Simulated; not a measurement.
**Single-point calculation of WN**

WN (2 atoms in the cell), computed with DFT PBE, scalar-relativistic, plane waves, PAW, spin-polarised.

The structure derives from an entry of the Crystallography Open Database. It belongs to a series of runs on one base structure; here: the second end member. Figures and captions count atoms from 1; the log counts them from 0 in places.

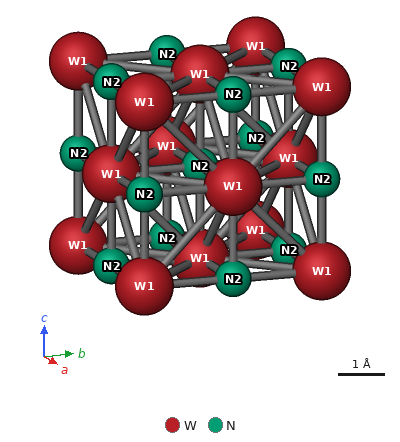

The structure (ball-and-stick view of the cell 4 times as large as that of the calculation, set on its symmetry axes, seen slightly off an axis; atoms are numbered from 1 in the order of the input).

### The input
```yaml
crystal:
  lattice:
    - [0.0, 2.0592894514, 2.0592894514]
    - [2.0592894514, 0.0, 2.0592894514]
    - [2.0592894514, 2.0592894514, 0.0]
  atoms:
    - { symbol: W, position: [0.0, 0.0, 0.0] }
    - { symbol: "N", position: [0.5, 0.5, 0.5] }
basis:
  ecutwfc: 420
kpoints:
  mp_grid: { grid: [8, 8, 8] }
hamiltonian:
  xc: pbe
scf:
  occupations: { method: gaussian, width: 0.1 }
  lower_state_search: "off"
output:
  forces: true
  stress: true
  eigenvalues: true
  populations: true
magnetization:
  spin_polarized: true
```

Machine: 2 threads of Intel Xeon @ 2.90GHz (Ice Lake), 32 GiB of memory available, shared host.

Run as:
```bash
dft run input.yaml --threads 2 --pin off --max-ram 5120MiB --backend cpu --events-out ev --progress --plain --runs-dir out
```

### What the program printed
```
band count auto-derived: 16 (N_el = 19.0; filled up to band 10; 14 by the electrons, moments and atoms)
Engine: dft, x86_64-unknown-linux-gnu
Pseudopotentials: kind: paw
Pseudopotential: W, paw, valence charge 14, recommended cutoff 420 eV (normal), W.paw
Pseudopotential: N, paw, valence charge 5, recommended cutoff 420 eV (normal), N.paw
Functional definition: PBE
  parameter kappa = 0.804
  parameter beta = 0.06672455060314922
  exchange = pbe_x(kappa = kappa, mu = beta*pi^2/3)
  correlation = pbe_c(beta = beta)
Crystal: 2 atoms, lattice volume = 17.466 Å³
Basis set: ecut = 420 eV, 331 PW (Γ), exchange–correlation on 40×40×40 points (8 copies of the dense FFT grid, shifted against one another)
Bands: 16, of which v1, the nominal top of the filled ones, is band 10 counted from 1 (9 counted from 0)
Symmetry: 48 space group operations
Space group: Fm-3m (ITA 225), of the structure as read, at distance tolerance 2.6e-5 Å
k-points: 29 of 512
Non-local potential: W, projectors of the file, l = 0: 3, l = 1: 2, l = 2: 2, l = 3: 1
Non-local potential: N, projectors of the file, l = 0: 2, l = 1: 2, l = 2: 1
PAW form: soft (Blöchl's): semilocal exchange-correlation on the pseudo side does not see the compensation charge
PAW one-centre angular grid: W, 590 points (default); XC on 64 Gauss nodes
PAW one-centre angular grid: N, 110 points (default); XC on 64 Gauss nodes
Initial density: superposition of atomic densities (chi_scale 0.1, normalization cell, long waves kept (reshape's long-wave potential 0.00 eV rms))
Initial wavefunctions: pseudopotential atomic-orbital guess
Functional: x = pbe(κ = 0.804, μ = 0.2195149727645171), c = pbe(β = 0.06672455060314922)
SCF iter   1: F=—  HF=-10768.252538 eV  |F-HF|=—  |Δ(HF+E_count)|=         —  Δρ=6.39e-2 (↑6.39e-2 ↓6.39e-2)  dr2=3.00e0  dr2_m=0.00e0  M=0.000 μB ∫|m|=0.000 μB  β_m=0.30  ethr=3.10e-3  ⟨swp⟩=4.9  Hψ=2097  notcnv=0  defer=1
preconditioner: auto → none  [metal: Δε(μ)=0.026 eV  Ē_g=16.579 eV  σ=0.100 eV  W_gap=0.15  n_scr=8 (ndim 8)  ℏωp=29.5 eV  f_vac=0.000  D(μ)=2.20/eV (n_scr^D=26)  sad-step TF]
SCF iter   2: F=—  HF=-10766.463229 eV  |F-HF|=—  |Δ(HF+E_count)|=    1.79e0  Δρ=6.40e-2 (↑6.24e-2 ↓6.40e-2)  dr2=7.10e-1  dr2_m=4.81e-1  M=1.513 μB ∫|m|=1.513 μB  ethr=3.10e-3  ⟨swp⟩=2.0  Hψ=830  notcnv=0  defer=39
Mixer restart at iter 2: flushing history
SCF iter   3: F=—  HF=-10767.425686 eV  |F-HF|=—  |Δ(HF+E_count)|=         —  Δρ=5.51e-2 (↑5.51e-2 ↓5.30e-2)  dr2=8.51e-1  dr2_m=2.80e-1  M=0.344 μB ∫|m|=0.345 μB  β_m=0.30  ethr=3.10e-3  ⟨swp⟩=3.5  Hψ=2131  notcnv=0  defer=68
SCF iter   4: F=—  HF=-10767.305042 eV  |F-HF|=—  |Δ(HF+E_count)|=   1.21e-1  Δρ=3.54e-2 (↑3.54e-2 ↓3.37e-2)  dr2=4.05e-2  dr2_m=1.58e-1  M=0.280 μB ∫|m|=0.281 μB  β_m=0.35  ethr=3.10e-3  ⟨swp⟩=2.3  Hψ=1548  notcnv=0  defer=86
SCF iter   5: F=—  HF=-10767.379206 eV  |F-HF|=—  |Δ(HF+E_count)|=   7.42e-2  Δρ=2.62e-2 (↑2.62e-2 ↓2.49e-2)  dr2=1.50e-2  dr2_m=9.33e-2  M=0.148 μB ∫|m|=0.152 μB  β_m=0.59  ethr=2.13e-4  ⟨swp⟩=1.2  Hψ=1101  notcnv=0  defer=82
SCF iter   6: F=—  HF=-10767.470295 eV  |F-HF|=—  |Δ(HF+E_count)|=   9.11e-2  Δρ=3.08e-3 (↑1.12e-3 ↓3.08e-3)  dr2=2.27e-3  dr2_m=4.33e-4  M=0.001 μB ∫|m|=0.012 μB  β_m=0.64  ethr=7.89e-5  ⟨swp⟩=2.0  Hψ=1662  notcnv=0  defer=82
Mixer restart at iter 6: flushing history
SCF iter   7: F=—  HF=-10767.470110 eV  |F-HF|=—  |Δ(HF+E_count)|=         —  Δρ=2.15e-4 (↑2.15e-4 ↓2.15e-4)  dr2=1.11e-5  dr2_m=0.00e0  M=0.000 μB ∫|m|=0.000 μB  β_m=0.64  ethr=1.19e-5  ⟨swp⟩=4.4  Hψ=1548  notcnv=0  defer=14
SCF iter   8: F=—  HF=-10767.470072 eV  |F-HF|=—  |Δ(HF+E_count)|=   3.81e-5  Δρ=7.99e-5 (↑7.99e-5 ↓7.99e-5)  dr2=3.40e-6  dr2_m=0.00e0  M=0.000 μB ∫|m|=0.000 μB  β_m=0.67  ethr=5.85e-8  ⟨swp⟩=2.3  Hψ=975  notcnv=0  defer=14
SCF iter   9: F=—  HF=-10767.470073 eV  |F-HF|=—  |Δ(HF+E_count)|=   2.64e-7  Δρ=7.32e-5 (↑7.32e-5 ↓7.32e-5)  dr2=3.33e-6  dr2_m=0.00e0  M=0.000 μB ∫|m|=0.000 μB  β_m=0.54  ethr=1.79e-8  ⟨swp⟩=2.0  Hψ=580  notcnv=0  defer=14
SCF iter  10: F=-10767.470072 eV  HF=-10767.470072 eV  |F-HF|=1.79e-9  |Δ(HF+E_count)|=   8.30e-7  Δρ=4.53e-6 (↑4.53e-6 ↓4.53e-6)  dr2=5.67e-9  dr2_m=0.00e0  M=0.000 μB ∫|m|=0.000 μB  ethr=5.26e-10  ⟨swp⟩=6.3  Hψ=2120  notcnv=0
SCF 1 converged in 10 iterations: F = -10767.470072 eV  dr2 = 5.67e-9
  greatest PAW one-centre occupation: 0.999 electrons in one spin orbital (limit 2), on the W atom at site 0 (counted from 0), in its partial waves of l = 0
```

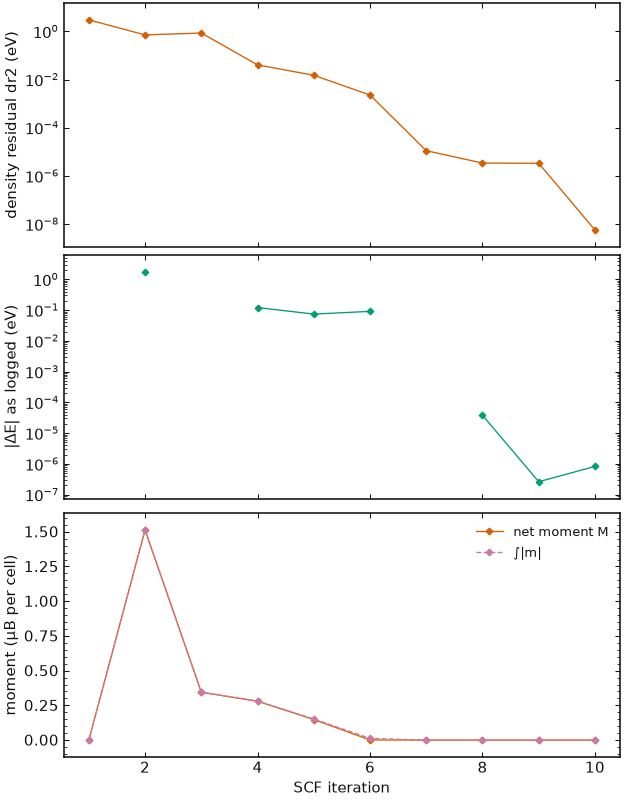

Convergence of the self-consistent field: density residual dr2, size of the energy change and magnetic moment against the SCF iteration. The residual falls almost steadily, with no more than small rises. The net moment starts and ends at 0.0 μB per cell, with excursions between 0.0 and 1.5 on the way, and ∫|m| falls to zero.

```
SCF converged after 10 iterations
Magnetization: 0.0000 μB (9.5000 up, 9.5000 down)
Absolute magnetization: 0.0000 μB (∫|ρ↑−ρ↓|)
Spin contamination: 0.0000 ħ² per cell (⟨S²⟩ above its minimum at these occupations)
Per-site moments (μB) at R_I (Å): [(0.0, 0.8494568987025002), (0.0, 0.8494568987025002)]
Free energy (F): -10767.470072 eV
Harris-Foulkes:  -10767.470072 eV  (|F-HF|=1.79e-9)
Internal energy: -10767.468876 eV  (E = F + TS)
E sigma→0 (E₀):  -10767.469474 eV
Entropy (-TS):   -0.001196 eV (-0.598 meV/atom)
Fermi energy:    27.346599 eV
--- Per-component energies (eV) ---
  E_band       = 30.143437
  E_kinetic    = 600.611180
  E_local      = -558.346355  (includes V_loc(G=0)·N_el)
  E_nonlocal   = 47.720771
  E_hartree    = 204.204651
  E_xc         = -332.083297
  E_vxc        = -322.037292  (∫ρ·V_xc dr)
  E_paw        = -8691.572774  (= ΣΔE_a)
  E_vpaw       = -146.213404  (= ΣTr[D̂ρ^β])
  E_aug_tail   = 0.000062  (compensation charges beyond the density's cutoff)
  E_ewald      = -2038.003113
  E_smearing   = -0.001196  (= −TS)
  E_closure    = 0.000000  (closes the sum)
  Σ components = -10767.470072   (vs F -10767.470072, Δ=0.00e0)
--- Forces (eV/Å), atoms counted from 1 ---
  atom   1  W     -0.00000000     0.00000000    -0.00000000
  atom   2  N      0.00000000    -0.00000000     0.00000000
  max |Σ_I F_I| component: 8.81e-30 eV/Å
--- Stress (GPa, compression-positive) ---
       84.648487       0.000000       0.000000
        0.000000      84.648487       0.000000
       -0.000000       0.000000      84.648487
  P = ⅓ Tr σ = 84.6485 GPa (846.485 kbar)
--- Band table (eV; the first three rows and the last of 58) ---
  k-point 0 ↑: bands = ["-48.4096", "-12.3717", "-12.3717", "-12.3717", "6.3450", "22.5766", "22.5766", "22.5766", "23.4401", "23.4401", "23.4401", "25.8800", "25.8800", "30.1189", "36.3775", "53.8303"]
  k-point 1 ↑: bands = ["-48.3958", "-12.5662", "-12.3887", "-12.3887", "6.8287", "20.6040", "21.0308", "21.0308", "24.0927", "24.0927", "24.4519", "27.7630", "27.7630", "31.1185", "37.6519", "49.7679"]
  k-point 2 ↑: bands = ["-48.3625", "-13.0126", "-12.4292", "-12.4292", "8.0796", "18.0037", "19.2234", "19.2234", "25.4696", "25.4696", "25.4749", "30.9276", "30.9276", "32.8765", "40.1036", "46.2492"]
  k-point 28 ↓: bands = ["-48.2837", "-13.1065", "-13.1065", "-12.8162", "8.6878", "18.0217", "19.0085", "19.0085", "26.1173", "26.1173", "30.0537", "31.4567", "31.5818", "38.8833", "40.3708", "40.3708"]
--- Löwdin populations: 2 sites ---
  site symbol       q [e]    m [muB]
     0      W     13.2524     0.0000
     1      N      5.6514     0.0000
  spilling = 0.005067 (of n_electrons = 19.000000)
```

### File populations.tsv
```
# site	symbol	l	j	q_up	q_dn
# orbitals = lowdin
# n_electrons = 19.000000
# spilling = 0.005067
0	W	0_5S	-	0.976293	0.976293
0	W	0_6S	-	0.228826	0.228826
0	W	1_5P	-	2.992750	2.992750
0	W	2_5D	-	2.428317	2.428317
1	N	0_2S	-	0.708219	0.708219
1	N	1_2P	-	2.117457	2.117457
```

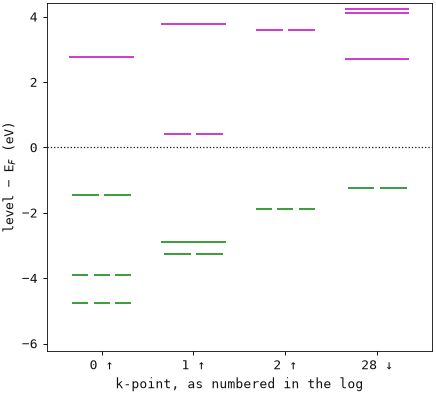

Kohn–Sham levels near the Fermi level (dotted) at the few k-points that the log prints; levels within 0.02 eV of each other stand side by side. The system is metallic on the full mesh.

### Key numbers

- outcome: converged
- space group (tolerance 0.01 Å): Fm-3m (225)
- electrons treated: 19
- free energy: −10767.4701 eV
- Fermi energy: 27.347 eV
- gap on the k-point mesh: none (metallic)
- net moment of the cell: 0.00 μB
- integrated absolute moment: 0.00 μB
- pressure: 84.65 GPa
- largest force (length of the vector): under 0.001 eV/Å
- wall time: 0.61 s (CPU time 1 s)
- peak memory: 0.33 GiB

### Remarks

The program warns: spin is on but no starting moments are given; the state was not tested for a lower one. Spin–orbit coupling is left out, which matters for W. The cell is under a pressure of 85 GPa at this level, so it is not at its equilibrium volume.
